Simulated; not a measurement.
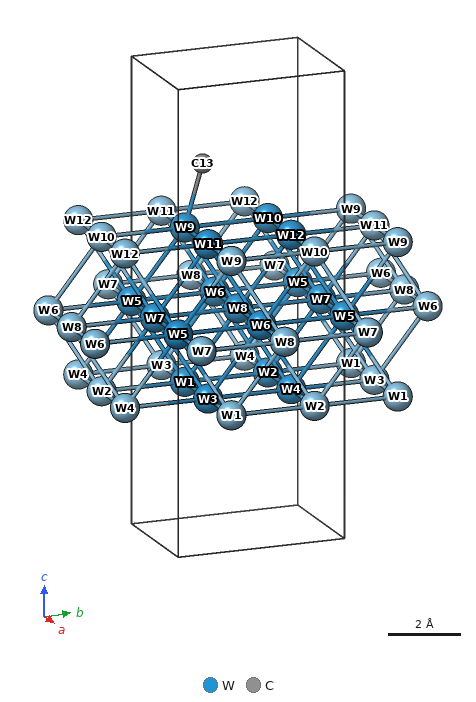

**Figure 1.** The structure as given in the input (ball-and-stick view of the cell of the calculation, with the vacuum cut short, seen slightly off an axis; neighbours outside the cell are drawn fainter; atoms are numbered from 1 in the order of the input). An atom can appear more than once, as a periodic image.

**Run report: W$_{12}$C, geometry relaxation (part 1 of 2)**

The run: geometry relaxation of W$_{12}$C (slab, 13 atoms in the cell). Method and program: DFT PBE, scalar-relativistic, plane waves, PAW, PAW set soft_1, no spin polarisation.

The structure derives from an entry of the Crystallography Open Database. The input holds or restrains some coordinates. Figures and captions count atoms from 1; the log counts them from 0 in places.

Input:
```yaml
crystal:
  lattice:
    - [5.5143287196, 0.0, 0.0]
    - [-1.8381095732, 5.1989589751, 0.0]
    - [0.0, 0.0, 19.8562160745]
  atoms:
    - { symbol: W, position: [0.25, 0.25, 0.201448251] }
    - { symbol: W, position: [0.25, 0.75, 0.201448251] }
    - { symbol: W, position: [0.75, 0.25, 0.201448251] }
    - { symbol: W, position: [0.75, 0.75, 0.201448251] }
    - { symbol: W, position: [0.0, 0.0, 0.3111437104] }
    - { symbol: W, position: [0.0, 0.5, 0.3111437104] }
    - { symbol: W, position: [0.5, 0.0, 0.3111437104] }
    - { symbol: W, position: [0.5, 0.5, 0.3111437104] }
    - { symbol: W, position: [0.25, 0.25, 0.4208362783] }
    - { symbol: W, position: [0.25, 0.75, 0.4208362783] }
    - { symbol: W, position: [0.75, 0.25, 0.4208362783] }
    - { symbol: W, position: [0.75, 0.75, 0.4208362783] }
    - { symbol: C, position: [0.3333333333, 0.3333333333, 0.5135024738] }
basis:
  ecutwfc: 420
kpoints:
  mp_grid: { grid: [5, 5, 1] }
hamiltonian:
  xc: pbe
  pseudopotentials: { kind: paw, paw: { folder: soft_1 } }
scf:
  occupations: { method: gaussian, width: 0.1 }
output:
  forces: true
  eigenvalues: true
relax:
  adjacent_minimum: "off"
  f_tol: 0.025
  max_steps: 16
  constraints:
    - { sites: [0, 1, 2, 3, 4, 5, 6, 7, 8, 9, 10, 11] }
    - { sites: [12], fix: xy }
efield:
  axis: 3
  dipole_correction: true
  ramp_width: 0.04
```

Machine: 4 threads of Arm Neoverse N1, 98 GiB of memory available, shared host.

Launched with:
```bash
dft run input.yaml --threads 4 --pin off --max-ram 12288MiB --backend cpu --events-out ev --progress --plain --runs-dir out
```

What the program printed:
```
Engine: dft, aarch64-unknown-linux-gnu
Pseudopotentials: kind: paw
Pseudopotential: W, paw, valence charge 14, recommended cutoff 420 eV (normal), [file]
Pseudopotential: C, paw, valence charge 4, recommended cutoff 420 eV (normal), [file]
Functional definition: PBE
  parameter kappa = 0.804
  parameter beta = 0.06672455060314922
  exchange = pbe_x(kappa = kappa, mu = beta*pi^2/3)
  correlation = pbe_c(beta = beta)
Crystal: 13 atoms, lattice volume = 569.253 Å³
Basis set: ecut = 420 eV, 11115 PW (Γ), exchange–correlation on 80×80×270 points (8 copies of the dense FFT grid, shifted against one another)
Bands: 104, of which v1, the nominal top of the filled ones, is band 86 counted from 1 (85 counted from 0)
Symmetry: 2 space group operations
Space group: Cm (ITA 8), of the structure as read, at distance tolerance 8.3e-5 Å
k-points: 9 of 25 (time reversal used)
Non-local potential: W, projectors of the file, l = 0: 3, l = 1: 2, l = 2: 2, l = 3: 1
Non-local potential: C, projectors of the file, l = 0: 2, l = 1: 2, l = 2: 1
PAW form: soft (Blöchl's): semilocal exchange-correlation on the pseudo side does not see the compensation charge
PAW one-centre angular grid: W, 590 points (default); XC on 64 Gauss nodes
PAW one-centre angular grid: C, 110 points (default); XC on 64 Gauss nodes
Initial density: superposition of atomic densities (neutral atoms: chi_scale 0, normalization atom)
Initial wavefunctions: pseudopotential atomic-orbital guess
Functional: x = pbe(κ = 0.804, μ = 0.2195149727645171), c = pbe(β = 0.06672455060314922)
SCF iter   1: F=—  HF=-124873.311346 eV  |F-HF|=—  |Δ(HF+E_count)|=         —  Δρ=4.66e-2  dr2=3.56e1  ethr=3.10e-3  p=-0.000 e·Å  D=-8.34e-8 V/Å  ΔV_dip=0.00 eV  dr2_dipole=3.38e0  V_vac-E_F(+/−)=7.07/7.07 eV  ⟨swp⟩=9.3  Hψ=4690  notcnv=0
efield: sawtooth ramp at fractional position 0.8375 (placed from the atoms, in the widest stretch of the axis that holds none; the zero of the levels goes with the place), width 0.0400; the density the first Hamiltonian is built on has a dipole p = -0.000 e·Å; the dipole correction subtracts the counter field D = -8.34e-8 V/Å, which shifts the + side's vacuum level by +0.00 eV against the − side's; the planar-averaged density in the ramp window peaks in size at 3.2e-7 e/Å³
preconditioner: auto → LDOS  [metal: Δε(μ)=0.010 eV  Ē_g=4.962 eV  σ=0.100 eV  W_gap=0.06  n_scr=94 (ndim 8)  ℏωp=13.6 eV  f_vac=0.545  D(μ)=13.74/eV (n_scr^D=84)  β→1.0]
SCF iter   2: F=—  HF=-124868.711362 eV  |F-HF|=—  |Δ(HF+E_count)|=    4.60e0  Δρ=3.50e-2  dr2=1.78e1  ethr=3.10e-3  p=-0.162 e·Å  D=-5.14e-2 V/Å  ΔV_dip=1.02 eV  dr2_dipole=4.20e0  V_vac-E_F(+/−)=6.20/5.18 eV  ⟨swp⟩=4.0  Hψ=2203  notcnv=0  defer=83
SCF iter   3: F=—  HF=-124867.248104 eV  |F-HF|=—  |Δ(HF+E_count)|=    1.46e0  Δρ=6.33e-3  dr2=4.27e-1  ethr=3.10e-3  p=-0.126 e·Å  D=-4.02e-2 V/Å  ΔV_dip=0.80 eV  dr2_dipole=1.47e-2  V_vac-E_F(+/−)=6.20/5.40 eV  ⟨swp⟩=3.6  Hψ=1978  notcnv=0  defer=83
SCF iter   4: F=—  HF=-124867.229866 eV  |F-HF|=—  |Δ(HF+E_count)|=   1.82e-2  Δρ=2.26e-3  dr2=7.25e-2  ethr=2.48e-4  p=-0.157 e·Å  D=-4.98e-2 V/Å  ΔV_dip=0.99 eV  dr2_dipole=3.21e-3  V_vac-E_F(+/−)=6.07/5.08 eV  ⟨swp⟩=2.4  Hψ=1497  notcnv=0  defer=85
SCF iter   5: F=—  HF=-124867.223490 eV  |F-HF|=—  |Δ(HF+E_count)|=   6.38e-3  Δρ=8.83e-4  dr2=1.16e-2  ethr=4.21e-5  p=-0.172 e·Å  D=-5.48e-2 V/Å  ΔV_dip=1.09 eV  dr2_dipole=1.41e-3  V_vac-E_F(+/−)=6.05/4.96 eV  ⟨swp⟩=2.6  Hψ=1548  notcnv=0  defer=85
SCF iter   6: F=—  HF=-124867.223003 eV  |F-HF|=—  |Δ(HF+E_count)|=   4.87e-4  Δρ=3.28e-4  dr2=2.58e-3  ethr=6.76e-6  p=-0.176 e·Å  D=-5.60e-2 V/Å  ΔV_dip=1.11 eV  dr2_dipole=6.73e-4  V_vac-E_F(+/−)=6.03/4.92 eV  ⟨swp⟩=2.4  Hψ=1388  notcnv=0  defer=85
SCF iter   7: F=—  HF=-124867.223064 eV  |F-HF|=—  |Δ(HF+E_count)|=   6.04e-5  Δρ=1.25e-4  dr2=1.52e-4  ethr=1.50e-6  p=-0.178 e·Å  D=-5.65e-2 V/Å  ΔV_dip=1.12 eV  dr2_dipole=1.76e-5  V_vac-E_F(+/−)=6.01/4.89 eV  ⟨swp⟩=2.0  Hψ=1121  notcnv=0  defer=85
SCF iter   8: F=-124867.223105 eV  HF=-124867.223105 eV  |F-HF|=2.35e-7  |Δ(HF+E_count)|=   4.16e-5  Δρ=3.58e-5  dr2=9.50e-6  ethr=9.08e-9  p=-0.178 e·Å  D=-5.66e-2 V/Å  ΔV_dip=1.12 eV  dr2_dipole=4.31e-7  V_vac-E_F(+/−)=6.01/4.88 eV  ⟨swp⟩=15.7  Hψ=5725  notcnv=0
SCF 1 converged in 8 iterations: F = -124867.223105 eV  dr2 = 9.50e-6
  greatest PAW one-centre occupation: 0.999 electrons in one spin orbital (limit 2), on the W atom at site 8 (counted from 0), in its partial waves of l = 0
relax step   1: F+E_penalty+E_count = -124867.22310535 eV  Δ(F+E_penalty+E_count) = +0.000e0 eV  max|allowed force component| = 1.364e0 eV/Å  Δτ_max = 0.0000 Å  (8 SCF iters, dr2 threshold 1.56e-5 eV, accepted)
Initial density: handed on by an earlier stage of this run
Initial wavefunctions: those handed on with the density
iter 1 solved again at ethr=5.16e-5 eV; its pass at ethr=3.10e-3 eV (dr2=8.88e-2 eV) is discarded
SCF iter   1: F=—  HF=-124867.275966 eV  |F-HF|=—  |Δ(HF+E_count)|=         —  Δρ=2.55e-3  dr2=8.83e-2  ethr=5.16e-5  p=-0.178 e·Å  D=-5.66e-2 V/Å  ΔV_dip=1.12 eV  dr2_dipole=1.32e-2  V_vac-E_F(+/−)=6.02/4.89 eV  ⟨swp⟩=1.9  Hψ=2285  notcnv=0  defer=54
efield: sawtooth ramp at fractional position 0.8375 (handed on by an earlier solve), width 0.0400; the density the first Hamiltonian is built on has a dipole p = -0.178 e·Å; the dipole correction subtracts the counter field D = -5.66e-2 V/Å, which shifts the + side's vacuum level by +1.12 eV against the − side's; the planar-averaged density in the ramp window peaks in size at 4.0e-6 e/Å³
preconditioner: auto → LDOS  [metal: Δε(μ)=0.047 eV  Ē_g=4.559 eV  σ=0.100 eV  W_gap=0.26  n_scr=94 (ndim 8)  ℏωp=13.6 eV  f_vac=0.555  D(μ)=11.10/eV (n_scr^D=60)  β→1.0]
SCF iter   2: F=—  HF=-124867.270668 eV  |F-HF|=—  |Δ(HF+E_count)|=   5.30e-3  Δρ=1.65e-3  dr2=4.95e-2  ethr=5.13e-5  p=-0.175 e·Å  D=-5.56e-2 V/Å  ΔV_dip=1.10 eV  dr2_dipole=8.11e-3  V_vac-E_F(+/−)=5.99/4.88 eV  ⟨swp⟩=2.9  Hψ=1397  notcnv=0  defer=54
SCF iter   3: F=—  HF=-124867.266818 eV  |F-HF|=—  |Δ(HF+E_count)|=   3.85e-3  Δρ=4.13e-4  dr2=2.80e-3  ethr=2.88e-5  p=-0.172 e·Å  D=-5.45e-2 V/Å  ΔV_dip=1.08 eV  dr2_dipole=4.45e-4  V_vac-E_F(+/−)=5.97/4.89 eV  ⟨swp⟩=2.2  Hψ=1280  notcnv=0  defer=54
SCF iter   4: F=—  HF=-124867.266508 eV  |F-HF|=—  |Δ(HF+E_count)|=   3.10e-4  Δρ=8.45e-5  dr2=9.79e-5  ethr=1.63e-6  p=-0.171 e·Å  D=-5.44e-2 V/Å  ΔV_dip=1.08 eV  dr2_dipole=1.35e-6  V_vac-E_F(+/−)=5.97/4.89 eV  ⟨swp⟩=3.0  Hψ=1565  notcnv=0  defer=54
SCF iter   5: F=-124867.266511 eV  HF=-124867.266509 eV  |F-HF|=1.74e-6  |Δ(HF+E_count)|=   1.46e-6  Δρ=2.25e-5  dr2=5.56e-6  ethr=5.69e-8  p=-0.171 e·Å  D=-5.42e-2 V/Å  ΔV_dip=1.08 eV  dr2_dipole=3.06e-8  V_vac-E_F(+/−)=5.96/4.89 eV  ⟨swp⟩=13.2  Hψ=4348  notcnv=0
SCF 2 converged in 5 iterations: F = -124867.266511 eV  dr2 = 5.56e-6
relax step   2: F+E_penalty+E_count = -124867.26651111 eV  Δ(F+E_penalty+E_count) = -4.341e-2 eV  max|allowed force component| = 2.820e-1 eV/Å  Δτ_max = 0.0515 Å  (5 SCF iters, dr2 threshold 1.00e-4 eV, accepted)
SCF iter   1: F=—  HF=-124867.268428 eV  |F-HF|=—  |Δ(HF+E_count)|=         —  Δρ=5.94e-4  dr2=4.65e-3  ethr=2.93e-5  p=-0.171 e·Å  D=-5.42e-2 V/Å  ΔV_dip=1.08 eV  dr2_dipole=6.15e-4  V_vac-E_F(+/−)=5.96/4.89 eV  ⟨swp⟩=2.0  Hψ=1451  notcnv=0  defer=2
efield: sawtooth ramp at fractional position 0.8375 (handed on by an earlier solve), width 0.0400; the density the first Hamiltonian is built on has a dipole p = -0.171 e·Å; the dipole correction subtracts the counter field D = -5.42e-2 V/Å, which shifts the + side's vacuum level by +1.08 eV against the − side's; the planar-averaged density in the ramp window peaks in size at 4.0e-6 e/Å³
preconditioner: auto → LDOS  [metal: Δε(μ)=0.050 eV  Ē_g=4.557 eV  σ=0.100 eV  W_gap=0.28  n_scr=94 (ndim 8)  ℏωp=13.6 eV  f_vac=0.555  D(μ)=11.01/eV (n_scr^D=60)  β→1.0]
SCF iter   2: F=—  HF=-124867.268380 eV  |F-HF|=—  |Δ(HF+E_count)|=   4.72e-5  Δρ=3.76e-4  dr2=2.27e-3  ethr=2.71e-6  p=-0.169 e·Å  D=-5.37e-2 V/Å  ΔV_dip=1.07 eV  dr2_dipole=2.88e-4  V_vac-E_F(+/−)=5.95/4.89 eV  ⟨swp⟩=2.7  Hψ=1449  notcnv=0  defer=2
SCF iter   3: F=—  HF=-124867.268201 eV  |F-HF|=—  |Δ(HF+E_count)|=   1.79e-4  Δρ=9.59e-5  dr2=1.40e-4  ethr=1.32e-6  p=-0.169 e·Å  D=-5.36e-2 V/Å  ΔV_dip=1.06 eV  dr2_dipole=1.68e-5  V_vac-E_F(+/−)=5.95/4.89 eV  ⟨swp⟩=2.9  Hψ=1323  notcnv=0  defer=2
SCF iter   4: F=—  HF=-124867.268184 eV  |F-HF|=—  |Δ(HF+E_count)|=   1.72e-5  Δρ=2.13e-5  dr2=6.76e-6  ethr=8.15e-8  p=-0.168 e·Å  D=-5.35e-2 V/Å  ΔV_dip=1.06 eV  dr2_dipole=1.54e-8  V_vac-E_F(+/−)=5.95/4.89 eV  ⟨swp⟩=3.0  Hψ=1511  notcnv=0  defer=2
SCF iter   5: F=-124867.268186 eV  HF=-124867.268186 eV  |F-HF|=2.47e-7  |Δ(HF+E_count)|=   1.58e-6  Δρ=6.70e-6  dr2=5.25e-7  ethr=2.89e-9  p=-0.168 e·Å  D=-5.34e-2 V/Å  ΔV_dip=1.06 eV  dr2_dipole=4.38e-13  V_vac-E_F(+/−)=5.95/4.89 eV  ⟨swp⟩=11.4  Hψ=4050  notcnv=0
SCF 3 converged in 5 iterations: F = -124867.268186 eV  dr2 = 5.25e-7
relax step   3: F+E_penalty+E_count = -124867.26818587 eV  Δ(F+E_penalty+E_count) = -1.675e-3 eV  max|allowed force component| = 1.374e-2 eV/Å  Δτ_max = 0.0123 Å  (5 SCF iters, dr2 threshold 4.97e-6 eV, accepted)
iter 1 solved again at ethr=3.05e-10 eV; its pass at ethr=3.10e-3 eV (dr2=5.24e-7 eV) is discarded
SCF iter   1: F=—  HF=-124867.268174 eV  |F-HF|=—  |Δ(HF+E_count)|=         —  Δρ=6.69e-6  dr2=5.26e-7  ethr=3.05e-10  p=-0.168 e·Å  D=-5.34e-2 V/Å  ΔV_dip=1.06 eV  dr2_dipole=5.24e-13  V_vac-E_F(+/−)=5.95/4.89 eV  ⟨swp⟩=1.2  Hψ=2234  notcnv=0
efield: sawtooth ramp at fractional position 0.8375 (handed on by an earlier solve), width 0.0400; the density the first Hamiltonian is built on has a dipole p = -0.168 e·Å; the dipole correction subtracts the counter field D = -5.34e-2 V/Å, which shifts the + side's vacuum level by +1.06 eV against the − side's; the planar-averaged density in the ramp window peaks in size at 4.0e-6 e/Å³
preconditioner: auto → LDOS  [metal: Δε(μ)=0.050 eV  Ē_g=4.555 eV  σ=0.100 eV  W_gap=0.28  n_scr=94 (ndim 8)  ℏωp=13.6 eV  f_vac=0.555  D(μ)=11.00/eV (n_scr^D=60)  β→1.0]
SCF iter   2: F=—  HF=-124867.268186 eV  |F-HF|=—  |Δ(HF+E_count)|=   1.26e-5  Δρ=5.45e-6  dr2=4.64e-7  ethr=3.05e-10  p=-0.168 e·Å  D=-5.34e-2 V/Å  ΔV_dip=1.06 eV  dr2_dipole=5.24e-8  V_vac-E_F(+/−)=5.95/4.89 eV  ⟨swp⟩=2.1  Hψ=1249  notcnv=0
SCF iter   3: F=-124867.268186 eV  HF=-124867.268186 eV  |F-HF|=3.55e-8  |Δ(HF+E_count)|=   6.99e-8  Δρ=1.46e-6  dr2=2.54e-8  ethr=5.81e-11  p=-0.168 e·Å  D=-5.34e-2 V/Å  ΔV_dip=1.06 eV  dr2_dipole=4.38e-10  V_vac-E_F(+/−)=5.95/4.89 eV  ⟨swp⟩=4.7  Hψ=3863  notcnv=0
SCF 4 converged in 3 iterations: F = -124867.268186 eV  dr2 = 2.54e-8
relax step   4: F+E_penalty+E_count = -124867.26818618 eV  Δ(F+E_penalty+E_count) = -3.109e-7 eV  max|allowed force component| = 1.339e-2 eV/Å  Δτ_max = 0.0000 Å  (3 SCF iters, accepted)
```

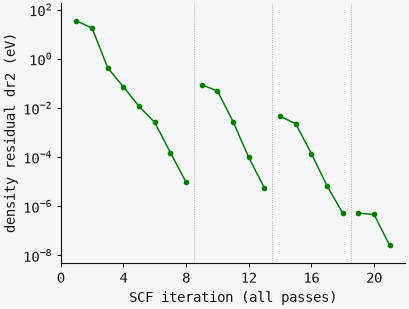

**Figure 2.** Convergence of the self-consistent field: density residual dr2 against the SCF iteration. The dotted lines part the SCF passes of the relaxation: geometry steps, rejected trials and re-solves on a re-selected basis. The passes take 8, 5, 5 and 3 iterations.

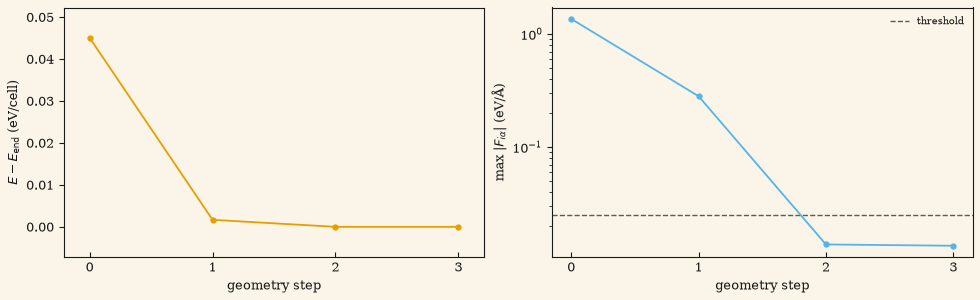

**Figure 3.** Progress of the restrained relaxation, step by step (the first geometry is step 0 here and step 1 in the log).

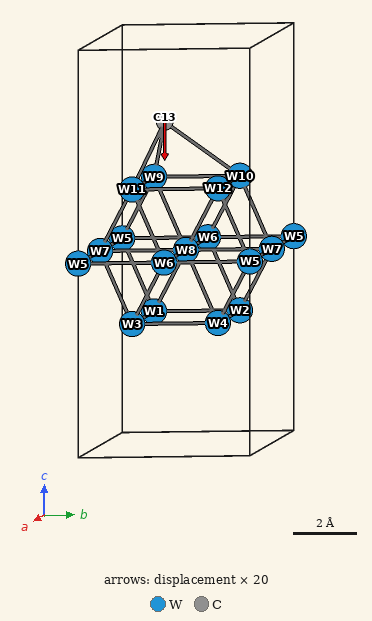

**Figure 4.** The starting structure with the displacements as red arrows, magnified 20 times (ball-and-stick view of the cell of the calculation, with the vacuum cut short, seen slightly off an axis). The largest move is that of C13, 0.064 Å. W stays in place. The cell doesn't change. Among the contacts that change: W9–C13 1.915 → 1.854 Å, W10–C13 3.095 → 3.058 Å. After 3 geometry steps the energy has fallen by 45.1 meV per cell of the calculation. Largest force component left free by the constraints: 1.4 eV/Å at the start, 0.013 eV/Å at the end. (Atoms are counted from 1 in the order of the input.)

```
SCF converged after 3 iterations
Free energy (F): -124867.268186 eV
Harris-Foulkes:  -124867.268186 eV  (|F-HF|=3.55e-8)
Internal energy: -124867.213163 eV  (E = F + TS)
E sigma→0 (E₀):  -124867.240675 eV
Entropy (-TS):   -0.055023 eV (-4.233 meV/atom)
Fermi energy:    4.117864 eV
Dipole field:    D = -0.053400 V/Å  (p = -0.167991 e·Å, saw-weighted, corrected)
Work function:   Φ+ = 5.9484 eV   Φ− = 4.8881 eV
Levels:          The Fermi level and band energies are counted from a zero that moves with the ramp; work functions are not
--- Per-component energies (eV) ---
  E_band       = -4037.655727
  E_kinetic    = 5117.412284
  E_local      = -144979.427939  (includes V_loc(G=0)·N_el)
  E_nonlocal   = -274.224156
  E_hartree    = 70436.007645
  E_xc         = -3241.367976
  E_vxc        = -2809.650313  (∫ρ·V_xc dr)
  E_paw        = -103032.844893  (= ΣΔE_a)
  E_vpaw       = -1956.152271  (= ΣTr[D̂ρ^β])
  E_aug_tail   = 0.001790  (compensation charges beyond the density's cutoff)
  E_efield     = 0.004485  (sawtooth field / dipole correction)
  E_vefield    = -7.596342  (∫n·V_field dr)
  E_ewald      = 51107.225596
  E_smearing   = -0.055023  (= −TS)
  E_closure    = 0.000000  (closes the sum)
  Σ components = -124867.268186   (vs F -124867.268186, Δ=0.00e0)
```
